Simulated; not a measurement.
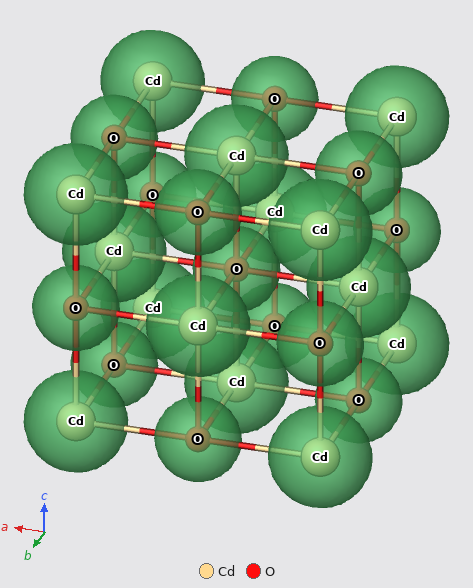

CdO. Isosurface of the valence pseudo-density at 0.8 e/Å³ (green), seen at an oblique angle. Sticks mark near contacts.

Space group Fm-3m; started from the measured structure prototype, which need not be the ambient phase; computed pressure about 5 GPa in this cell.

The calculation used DFT, PBE, plane waves, PAW.

### How is the density connected at this value?

At this value the density breaks into separate islands; it holds about 80 % of the electrons treated as valence (semicore included). It bridges none of the near contacts. It is pinched off along the sampled Cd–O (2.35 Å) contacts. On the grid the lowest density along these lines, outside the cores, is 0.35 e/Å³ (Cd–O, 2.35 Å).

The PBE band structure behind this (2 atoms in its input) needed 1.4 s of wall time on 2 threads of Arm Neoverse V2. The host was shared, and the program was a development build.
